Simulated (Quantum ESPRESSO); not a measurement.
# Cost and result for the electronic dielectric constant of KCl

**What was measured.** The electronic dielectric constant of KCl (Sylvite) (Fm-3m) is reported as 2.19 at 80 K (a printed reference work). The runs below try to reproduce it.

```
K Cl
1.0
     0.00000    3.14647    3.14647
     3.14647    0.00000    3.14647
     3.14647    3.14647    0.00000
K Cl
1 1
Direct
  0.00000 0.00000 0.00000
  0.50000 0.50000 0.50000
```

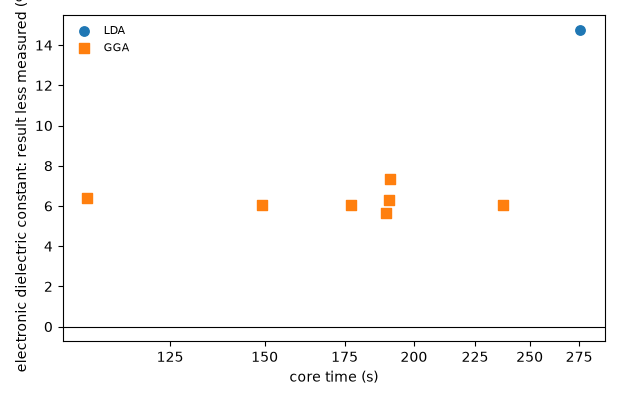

Miss against cost for the timed runs; open symbols mark coarse meshes.

```tsv
rung	level	program and potentials	cutoff (eV)	k mesh	task	core time	chip	electronic dielectric constant	miss	notes
GGA	PBE	Quantum ESPRESSO, SPMS 1.0 PBE	912	4 × 4 × 4, shifted	phonons	1.8 min	Intel Xeon 6975P-C Granite Rapids	2.33	+6.4 %	-
GGA	PBE	Quantum ESPRESSO, PseudoDojo 0.4 SR PBE stringent	1007	4 × 4 × 4, shifted	phonons	2.5 min	Intel Xeon 6975P-C Granite Rapids	2.32	+5.9 %	-
GGA	PBE	Quantum ESPRESSO, GBRV 1.5 PBE	612	6 × 6 × 6, shifted	dielectric tensor	3 min	Arm Neoverse V2	2.32	+5.9 %	-
GGA	BLYP	Quantum ESPRESSO, GBRV 1.5 PBE	612	6 × 6 × 6, shifted	dielectric tensor	3.2 min	Arm Neoverse V2	2.31	+5.5 %	potentials made for PBE
GGA	AM05	Quantum ESPRESSO, GBRV 1.5 PBE	612	6 × 6 × 6, shifted	dielectric tensor	3.2 min	Arm Neoverse V2	2.33	+6.4 %	potentials made for PBE
GGA	WC	Quantum ESPRESSO, GBRV 1.5 PBE	612	6 × 6 × 6, shifted	dielectric tensor	3.2 min	Arm Neoverse V2	2.35	+7.3 %	potentials made for PBE
GGA	PBE	Quantum ESPRESSO, SSSP 1.3 efficiency PBE	816	4 × 4 × 4, shifted	phonons	4 min	Intel Xeon 6975P-C Granite Rapids	2.32	+5.9 %	-
LDA	LDA	Quantum ESPRESSO, GBRV 1.5 LDA	612	4 × 4 × 4, shifted	phonons	4.6 min	Arm Neoverse V1	2.51	+14.6 %	cell relaxed first (27.96 Å³/atom)
```

Times are single runs on shared hosts and different chips, so they are rough; meshes, cutoffs and the tasks' sizes weigh on the time. All rows: no spin polarisation. The cell comes from a database and isn't always the measured one. Meshes differ between rows, which moves values too. All levels ran on this one cell, unrelaxed unless noted. Meshes are those of the run's cell of 2 atoms unless a note names another. Misses use the values as printed. Runs on faulty files, with rough fits or with known faults for this quantity aren't shown. No row holds spin-orbit coupling.

By rung: LDA in relaxed cells 2.51; GGA 2.31 to 2.35. Measured: 2.19 at 80 K (a printed reference work). Closest is BLYP (+5.5 %), and PBE misses by +5.9 % to +6.4 % on plain settings. The runs are for a static lattice, while measurements hold temperature and zero-point motion.

The version of Quantum ESPRESSO was 7.5.
